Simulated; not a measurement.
System: Ni₃Sn, space group Fm-3m (No. 225).

Structure:
```xyz
4
Lattice="0.0000 2.9728 2.9728 2.9728 0.0000 2.9728 2.9728 2.9728 0.0000" Properties=species:S:1:pos:R:3 pbc="T T T"
Ni    2.9728    2.9728    2.9728
Ni    1.4864    1.4864    1.4864
Ni    4.4593    4.4593    4.4593
Sn    0.0000    0.0000    0.0000
```

Computed with an electronic-structure code: mode Grüneisen parameters, minus d ln(frequency) over d ln(volume), from cells at 0.98 and 1.02 times the rest volume with shape and atoms relaxed, modes matched by rank; plane waves with PAW datasets, Γ-centred k mesh. Level: PBE, no spin polarisation.

- wave cutoff: 420 eV
- k mesh: 12×12×12
- occupations: Fermi–Dirac
- smearing width: 0.15 eV
- phonon method: linear response
- q mesh: 1×1×1

Describe the result: the mode Grüneisen parameters against frequency.

They run from 2.16 to 3.05; none is negative, so every mode shown stiffens under compression.

```json
{"at": "(0 0 0)", "frequency (cm⁻¹)": "153.6", "γ": "3.05"}
{"at": "(0 0 0)", "frequency (cm⁻¹)": "153.6", "γ": "3.05"}
{"at": "(0 0 0)", "frequency (cm⁻¹)": "153.6", "γ": "3.05"}
{"at": "(0 0 0)", "frequency (cm⁻¹)": "164.8", "γ": "2.56"}
{"at": "(0 0 0)", "frequency (cm⁻¹)": "164.8", "γ": "2.56"}
{"at": "(0 0 0)", "frequency (cm⁻¹)": "164.8", "γ": "2.56"}
{"at": "(0 0 0)", "frequency (cm⁻¹)": "222.2", "γ": "2.16"}
{"at": "(0 0 0)", "frequency (cm⁻¹)": "222.2", "γ": "2.16"}
{"at": "(0 0 0)", "frequency (cm⁻¹)": "222.2", "γ": "2.16"}
```

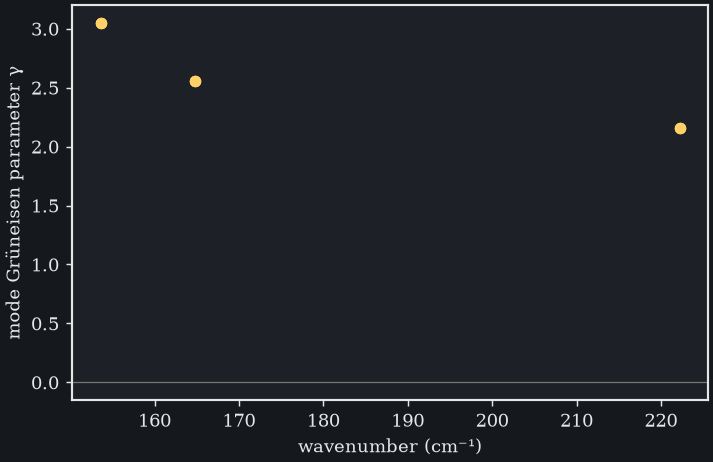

Caveats: metal sensitive to the k mesh; no spin polarisation, a magnetic state may lie lower.

Wall time of the runs: PBE single point (2 runs, 4 atoms), 3.7 to 4.8 s each; PBE cell relaxation (4 atoms), 20 s; PBE phonon run (3 runs), 94 s to 1.8 min each. They ran on 2 threads of Intel Xeon at 2.7 GHz. Launch command: `dft run input.yaml --threads 2 --pin off --max-ram 7168MiB --backend cpu --events-out ev --progress --plain --runs-dir out`. The times give a sense of scale, and aren't a controlled comparison. The hosts were shared, and the program was a development build.
